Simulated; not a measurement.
Read the following structure.

```cif
data_structure
_symmetry_space_group_name_H-M 'I 4/m m m'
_symmetry_Int_Tables_number 139
_cell_length_a 3.1799
_cell_length_b 3.1799
_cell_length_c 7.8800
_cell_angle_alpha 90.000
_cell_angle_beta 90.000
_cell_angle_gamma 90.000
_cell_volume 79.68
loop_
_atom_site_label
_atom_site_type_symbol
_atom_site_symmetry_multiplicity
_atom_site_Wyckoff_symbol
_atom_site_fract_x
_atom_site_fract_y
_atom_site_fract_z
_atom_site_occupancy
Si1 Si 4 e 0.00000 0.00000 0.33300 1
W1 W 2 a 0.00000 0.00000 0.00000 1
```

**Before looking at a picture, describe the arrangement of atoms.**

The formula is Si$_{2}$W. The lattice is body-centred tetragonal and the space group I4/mmm (No. 139). It has 6 atoms to the cell (4 Si, 2 W). W is surrounded by ten Si at 2.61 to 2.62 Å. Some metal-metal contacts may not be counted. The bonds build a three-dimensional framework.

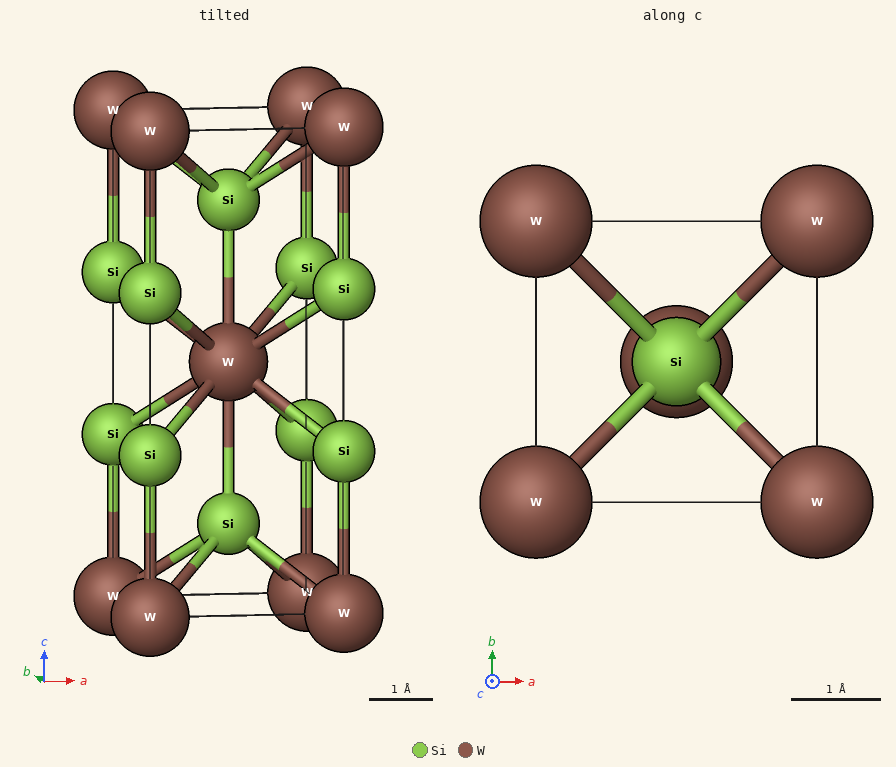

The structure above is drawn in ball-and-stick style and viewed slightly off an axis and along the c axis. The conventional unit cell is outlined; an atom on or near a face, edge or corner is repeated at each equivalent position. Colours: silicon green, tungsten brown.

The structure was taken from a structure as deposited in the Crystallography Open Database. The cell was then strained or its atoms displaced on purpose. It was the input of a calculation with the program.

The run behind this (3 atoms in its input) needed 2.4 min on one thread of Arm Neoverse V2, with a peak memory of 1.6 GiB. The command was `dft run input.yaml --threads 1 --pin off --max-ram 6144MiB --backend cpu --events-out ev --progress --plain --runs-dir out`. The host was shared, and the program was a development build.
